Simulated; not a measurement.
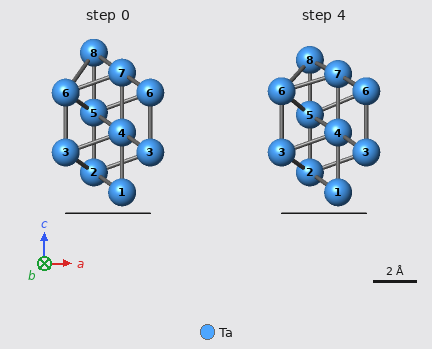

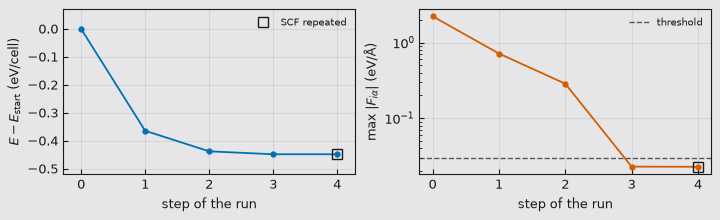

First and last geometry of a constrained relaxation of a slab of composition Ta (cut from the Im-3m phase), with the history of the run. The picture is a ball-and-stick view of the 1 × 2 repeat of the cell, outlined in the plane, without the vacuum, seen along the b axis.

Case: clean slab, lower half held. The slab is the (1 1 1) face of Ta. 4 atoms are held fixed.

Method: DFT PBEsol, scalar-relativistic, plane waves, PAW.

The input:
```yaml
crystal:
  lattice:
    - [4.6393552033, 0.0, 0.0]
    - [-2.3196776017, 4.0177994633, 0.0]
    - [0.0, 0.0, 23.6290309072]
  atoms:
    - { symbol: Ta, position: [0.6666666667, 0.3333333333, 0.359726983] }
    - { symbol: Ta, position: [0.3333333333, 0.6666666667, 0.3998049879] }
    - { symbol: Ta, position: [0.0, 0.0, 0.4398829927] }
    - { symbol: Ta, position: [0.6666666667, 0.3333333333, 0.4799609976] }
    - { symbol: Ta, position: [0.3333333333, 0.6666666667, 0.5200390024] }
    - { symbol: Ta, position: [0.0, 0.0, 0.5601170073] }
    - { symbol: Ta, position: [0.6666666667, 0.3333333333, 0.6001950121] }
    - { symbol: Ta, position: [0.3333333333, 0.6666666667, 0.640273017] }
basis:
  ecutwfc: 420
kpoints:
  mp_grid: { grid: [6, 6, 1] }
hamiltonian:
  xc: pbesol
scf:
  occupations: { method: gaussian, width: 0.1 }
output:
  forces: true
  eigenvalues: true
relax:
  adjacent_minimum: "off"
  f_tol: 0.03
  max_steps: 70
  constraints: [{ sites: [0, 1, 2, 3] }]
efield:
  axis: 3
  dipole_correction: true
  ramp_width: 0.04
```

Launched with:
```bash
dft run input.yaml --threads 4 --pin off --max-ram 10240MiB --backend cpu --events-out ev --progress --plain --runs-dir out
```

Q: Read the history and describe the run.

A: It converged. Over 3 accepted moves (4 points after the start) the energy falls by 0.448 eV per cell of the calculation. The largest force component left free by the constraints goes from 2.2 to 0.023 eV/Å. 1 step only repeated the SCF at the same geometry. The largest move is that of Ta8, 0.34 Å along the normal (−c). The lattice vectors keep their values. Some distances before and after: Ta5–Ta8 2.841 → 2.601 Å, Ta6–Ta8 3.281 → 3.064 Å, Ta2–Ta5 2.841 → 2.738 Å, Ta7–Ta8 2.841 → 2.760 Å.

A run of the PBEsol relaxation behind this (8 atoms in its input) took 46 s on 4 threads of Arm Neoverse N1, with a peak memory of 0.89 GiB. The host was shared, so the time is rough. The program was a development build.
